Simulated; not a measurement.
Given this structure:

```cif
data_structure
_symmetry_space_group_name_H-M 'P 1'
_symmetry_Int_Tables_number 1
_cell_length_a 2.4559
_cell_length_b 2.4559
_cell_length_c 11.1054
_cell_angle_alpha 90.036
_cell_angle_beta 89.964
_cell_angle_gamma 120.000
_cell_volume 58.01
loop_
_atom_site_label
_atom_site_type_symbol
_atom_site_fract_x
_atom_site_fract_y
_atom_site_fract_z
_atom_site_occupancy
C1 C 0.33341 0.66675 0.00000 1
C2 C 0.66675 0.33341 0.00000 1
C3 C 0.33344 0.66672 0.31832 1
C4 C 0.66672 0.33344 0.68168 1
C5 C 0.00011 0.00005 0.31833 1
C6 C 0.00005 0.00011 0.68167 1
```

Q: Characterise the structure given above.

A: The element is carbon. Within 0.01 Å the space group is P-3m1 (No. 164), primitive hexagonal. The cell holds six atoms. The neighbours of C are three C in a trigonal planar arrangement at 1.42 Å. The contacts within bonding distance build C layers parallel to (001).

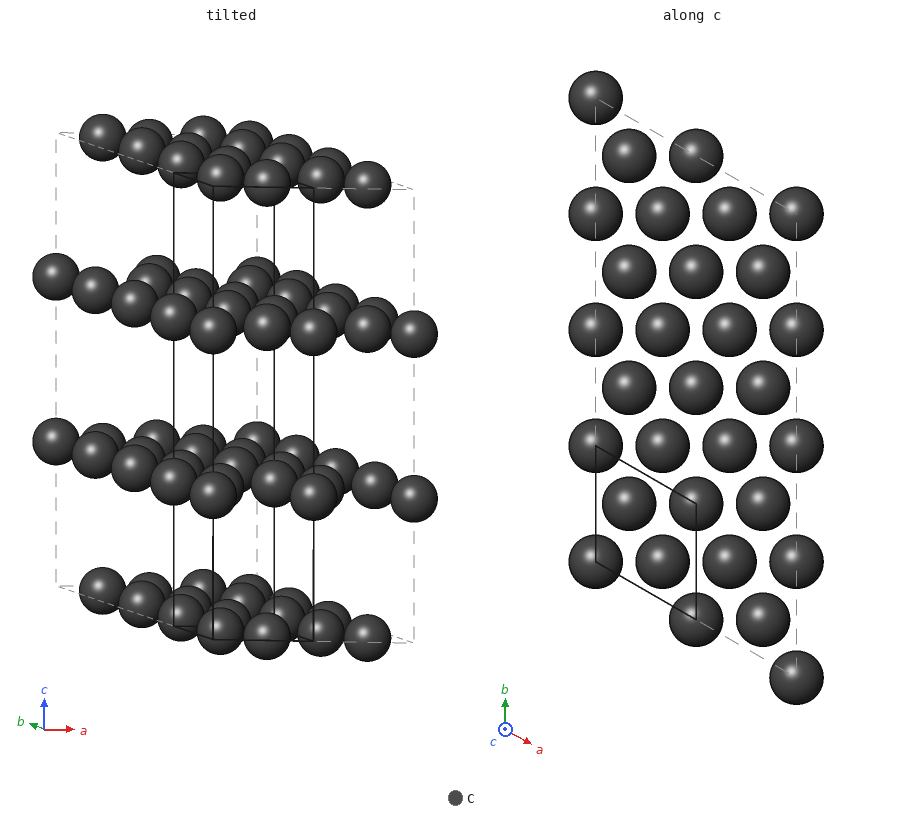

We look at a spheres-only model of the crystal slightly off an axis and along the c axis. The solid frame is a single unit cell within a 2×4×1 block. Colours: carbon dark grey.

Origin of the cell: a structure listed in the Materials Project. The crystal was then opened or pressed together across a cut. It was run through an electronic-structure code as a DFT input.

The r2SCAN single point behind this (6 atoms in its input) took 10 s of wall time on 2 threads of Arm Neoverse V1, with a peak memory of 0.5 GiB. Command: `dft run input.yaml --threads 2 --pin off --max-ram 5120MiB --backend cpu --events-out ev --progress --plain --runs-dir out`. The host was shared, and the program was a development build.
